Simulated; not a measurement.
System: KF.

Space group Fm-3m.

```cif
data_structure
_symmetry_space_group_name_H-M 'P 1'
_symmetry_Int_Tables_number 1
_cell_length_a 5.3437
_cell_length_b 5.3437
_cell_length_c 5.3437
_cell_angle_alpha 90.000
_cell_angle_beta 90.000
_cell_angle_gamma 90.000
_cell_volume 152.59
loop_
_atom_site_label
_atom_site_type_symbol
_atom_site_fract_x
_atom_site_fract_y
_atom_site_fract_z
_atom_site_occupancy
K1 K 0.00000 0.00000 0.00000 1
K2 K 0.50000 0.50000 0.00000 1
K3 K 0.50000 0.00000 0.50000 1
K4 K 0.00000 0.50000 0.50000 1
F1 F 0.50000 0.00000 0.00000 1
F2 F 0.00000 0.50000 0.00000 1
F3 F 0.00000 0.00000 0.50000 1
F4 F 0.50000 0.50000 0.50000 1
```

Theory: DFT PBE, scalar-relativistic, plane waves, PAW.

What makes up the frontier states of this crystal?

It is gapped, with a Kohn–Sham gap of 6.2 eV on the k-point mesh.
- The top of the valence band: F 2p (over 95 %) by Löwdin projection on a minimal orbital set; in space F about 95 % and K little.
- The bottom of the conduction band: K 4s (85 %) and F 2s (10 %) by Löwdin projection on a minimal orbital set; in space K about 50 % and F about 50 %. The two measures disagree here: the projection uses a minimal set of atomic orbitals, while the spatial cells share out diffuse density by volume.

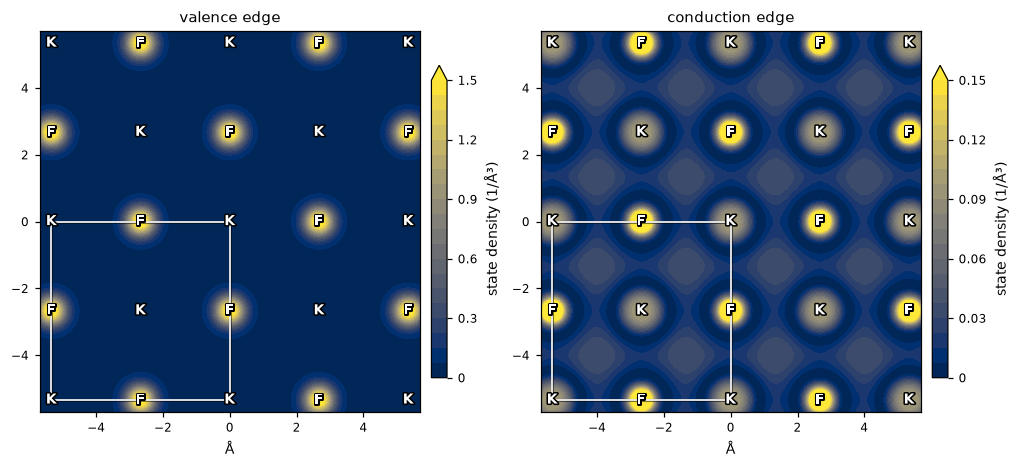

Computed densities of these states (windows −0.6 to 0.0 eV and +6.2 to +6.8 eV about the valence-band maximum) on the (100) plane of the conventional cell.

The plotted fields are those of the smooth pseudo-waves, so they aren't physical inside the PAW spheres.

Timing: of two timed runs behind this (inputs of 2 atoms), the shorter took 3 s of wall time and the longer 12 s, on one thread of Arm Neoverse N1. Launch command: `dft run input.yaml --threads 1 --pin off --max-ram 2560MiB --backend cpu --events-out ev --progress --plain --runs-dir out`. The hosts were shared, so the times are rough. The program was a development build.
